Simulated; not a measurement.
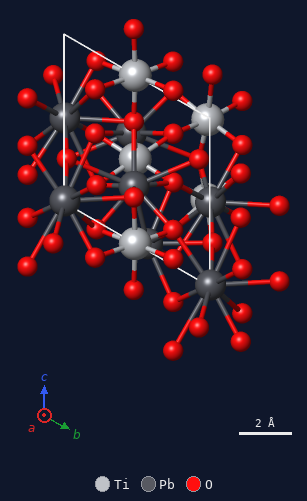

Starting frame of a dynamics run of TiPbO3 with an interstitial Pb (21 atoms in the cell). The picture is a ball-and-stick view of the simulation cell, seen along the a axis. Bonds to atoms that aren't drawn are left out.

Computed with an electronic-structure code, DFT PBEsol, scalar-relativistic, plane waves, PAW.

Input
```yaml
accuracy: low
crystal:
  lattice:
    - [-3.9646, 3.9646, 3.9646]
    - [3.9646, -3.9646, 3.9646]
    - [3.9646, 3.9646, -3.9646]
  atoms:
    - { symbol: Ti, position: [0.49998195, 0.48876976, 0.50173266] }
    - { symbol: Pb, position: [0.00495742, 0.0057227, 0.01210537] }
    - { symbol: O, position: [0.45294196, 0.22366729, 0.21487483] }
    - { symbol: O, position: [0.21990891, 0.47920244, 0.27025964] }
    - { symbol: O, position: [0.27867669, 0.21284038, 0.51604537] }
    - { symbol: Ti, position: [0.00794546, -0.01986791, 0.50777177] }
    - { symbol: Pb, position: [0.5399969, 0.57340819, 0.04130118] }
    - { symbol: O, position: [-0.00734808, 0.74891137, 0.21123583] }
    - { symbol: O, position: [0.76946682, 0.01937955, 0.26949466] }
    - { symbol: O, position: [0.71181075, 0.74912243, 0.49328488] }
    - { symbol: Ti, position: [0.00141572, 0.4888595, -0.00047361] }
    - { symbol: Pb, position: [0.51234563, 0.00638253, 0.5051186] }
    - { symbol: O, position: [0.01643823, 0.21318684, 0.77857546] }
    - { symbol: O, position: [0.77041173, 0.47887118, 0.71934444] }
    - { symbol: O, position: [0.71497362, 0.22353567, -0.04735839] }
    - { symbol: Ti, position: [0.48578324, -0.0135547, -0.01450102] }
    - { symbol: Pb, position: [-0.16363444, 0.48098546, 0.33598118] }
    - { symbol: O, position: [0.53974177, 0.7502533, 0.78339263] }
    - { symbol: O, position: [0.22016001, -0.07372332, 0.71983858] }
    - { symbol: O, position: [0.28301652, 0.7503601, 0.03910194] }
    - { symbol: Pb, position: [0.14546747, 0.46205194, 0.64481549] }
basis:
  ecutwfc: 420.0
kpoints:
  mp_grid: { grid: [2, 2, 2] }
hamiltonian:
  xc: pbesol
scf:
  occupations: { method: fermi_dirac, width: 0.02 }
  lower_state_search: "off"
md:
  timestep: 1
  n_steps: 40
  ensemble: nve
  temperature: 1800.0
  initial_velocities: maxwell_boltzmann
  seed: 856987
```

Launched with:
```bash
dft run input.yaml --threads 2 --pin off --max-ram 5120MiB --backend cpu --events-out ev --progress --plain --runs-dir out
```

Predict how the run goes.

Answer. Over the second half the temperature averages 1004 K (spread ±41 K). The first frame carries almost no forces, so kinetic energy first flows into potential energy: the temperature drops from 1800 to 974 K within 19 fs, and without a thermostat its mean stays below the start. The potential energy in the second half lies on average 98.0 meV per atom above the first frame. In the second half of the run the atoms are, in the root-mean-square, this far from where they began (common drift taken out): O 0.23 Å, Ti 0.21 Å, Pb 0.18 Å. The run lasts only 40 fs, too short to tell vibration from diffusion.

Along the run (each row but the first and the last is the mean over the interval that it begins):

```tsv
time (fs)	potential energy (meV/atom)	T (K)
0.0	0.0	1800
6.0	46.8	1420
12.0	90.7	1064
18.0	99.9	990
24.0	92.4	1050
30.0	96.9	1013
36.0	103.2	963
```

The paths of the atoms, magnified 2 times:

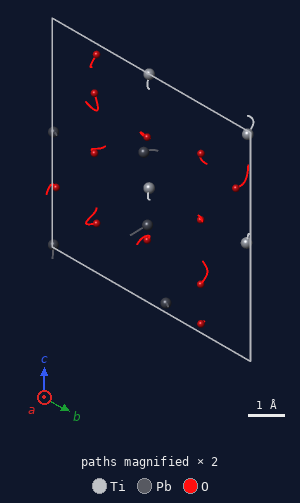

Limits of the set-up: the k-point mesh may be coarse for a cell with partly filled bands; the program's low-accuracy preset was used; the periodic images lie only 6.9 Å apart, so the values are limited by the cell's size.

The run took 8.2 min on 2 threads of AMD EPYC 7571, on a shared host, peak memory 0.92 GiB.
